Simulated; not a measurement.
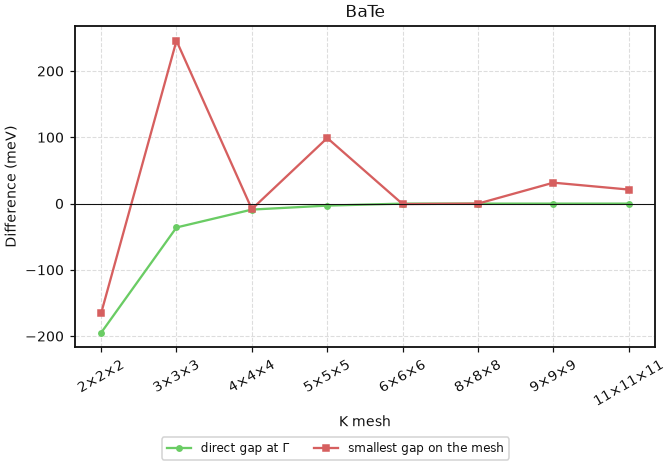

Gaps of BaTe, space group P1 (No. 1), 2 atoms in the cell, atoms moved at random, drawn with an rms of 0.05 Å (a = 4.82 Å, b = 4.82 Å, c = 4.82 Å, α = 60.00°, β = 60.00°, γ = 60.00°) as the k mesh is raised, all else fixed. The plot shows differences from the last run, and for the smallest gap from the finest mesh that holds both band edges. The cell is at 4 GPa in PBE. Method: PBE, JTH PAW, no spin polarisation, no spin-orbit coupling, 660 eV cutoff, Gaussian smearing of 0.1 eV.

### How well are these gaps converged with the k mesh?

The direct gap at Γ starts −195 meV from the last run and stays within 10 meV of it from 4×4×4 on. The smallest gap needs the band edges (Γ and X) on the mesh. The meshes that have them give 1.174 eV (2×2×2), 1.332 eV (4×4×4), 1.339 eV (6×6×6) and 1.340 eV (8×8×8), the last being the best value; the others give 1.586 eV (3×3×3), 1.439 eV (5×5×5), 1.372 eV (9×9×9) and 1.361 eV (11×11×11).

```csv
k mesh,direct gap at Γ (eV),smallest gap on the mesh (eV)
2×2×2,2.684,1.174
3×3×3,2.843,1.586
4×4×4,2.870,1.332
5×5×5,2.876,1.439
6×6×6,2.879,1.339
8×8×8,2.879,1.340
9×9×9,2.879,1.372
11×11×11,2.879,1.361
```

This barium file gives pressures and gaps apart from those of other sets. Spin-orbit coupling is left out, which matters for Ba and Te. LDA, GGA and most meta-GGA functionals understate gaps.

Timing: 8 timed runs behind this took 0.75 to 31 s of wall time each (median 4.3 s), on 2 threads of Intel Xeon 6975P-C (Granite Rapids). Launch command: `dft run input.yaml --threads 2 --pin off --max-ram 5632MiB --backend cpu --events-out ev --progress --plain --runs-dir out`. The hosts were shared with other jobs. The program was a development build.
